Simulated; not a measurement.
Here is a crystal structure:

```
Ge
1.0
     3.99697    0.00000    0.00000
    -1.99848    3.46148    0.00000
     0.00000    0.00000   22.42634
Ge
6
Direct
  0.33333 0.66667 0.33422
  0.66667 0.33333 0.36909
  0.66667 0.33333 0.48176
  0.33333 0.66667 0.51824
  0.33333 0.66667 0.63091
  0.66667 0.33333 0.66578
```

Q: Summarise the structure in words.

A: The element is germanium. The cell holds six atoms. Ge takes three kinds of site: 2d with three Ge in a trigonal pyramidal arrangement at 2.44 Å; 2d with four Ge in a tetrahedral arrangement at 2.44 to 2.53 Å; 2d with four Ge in a tetrahedral arrangement at 2.45 to 2.53 Å. The bonds build Ge layers parallel to (001).

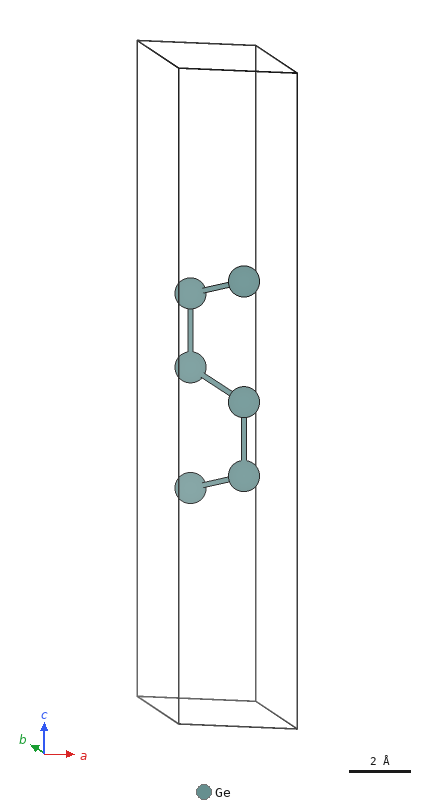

This ball-and-stick model is shown slightly off an axis. The box is the simulation cell; atoms on or close to its faces, edges and corners are drawn wherever they repeat. Colours: germanium teal.

The structure was taken from a structure listed in the Materials Project, from which, or from its relaxed cell, a slab was cut. The atoms were relaxed in a fixed cell with the program, DFT PBEsol, scalar-relativistic, plane waves, PAW.

The PBEsol relaxation behind this (6 atoms in its input) took 1.9 min of wall time on one thread of AMD EPYC 7R43 (Zen 3), with a peak memory of 0.55 GiB. The command was `dft run input.yaml --threads 1 --pin off --max-ram 2560MiB --backend cpu --events-out ev --progress --plain --runs-dir out`. The host was shared, so the time is rough. The program was a development build.
